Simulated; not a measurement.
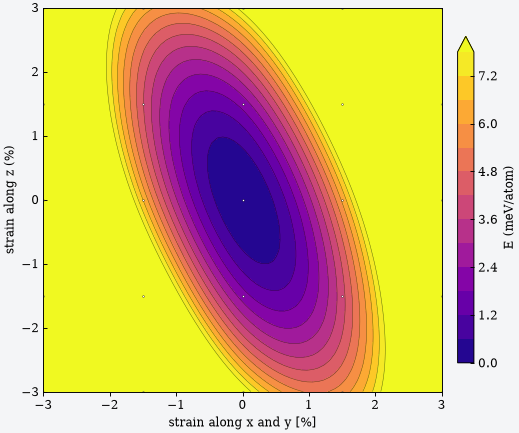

GaN (F-43m, No. 216; 2 atoms in the cell). 
- The cell is strained homogeneously, by one strain along x and y and another along z, with fractional coordinates fixed (x, y and z along the cube axes).
- The first coordinate is: strain along x and y; the second: strain along z.
- The grid has 5 × 5 points.
- Points are written as (first, second).
- Energies: meV/atom, counted from the lowest grid point.
- Theory: DFT PBE, scalar-relativistic, plane waves, PAW. Settings: cutoff 420 eV, k-mesh 10×10×10, gaussian smearing 0.05 eV, no spin polarisation.

The picture shows filled contours, dots at the grid points, one colour for all values above the top of the scale. Between grid points the surface is interpolated.

Question: Estimate the clamped-ion elastic constants that this map fixes.

Answer: With the cell volume of 23.5 Å³, the curvatures of the interpolated surface at its minimum give C₁₁ + C₂₂ + 2C₁₂ ≈ 770 GPa, C₃₃ ≈ 250 GPa and C₁₃ + C₂₃ ≈ 260 GPa (clamped ions, Cartesian axes of the cell). A stretch of 1 % along z with free sides (kept equal in x and y) would change the in-plane lengths by about −0.34 %.
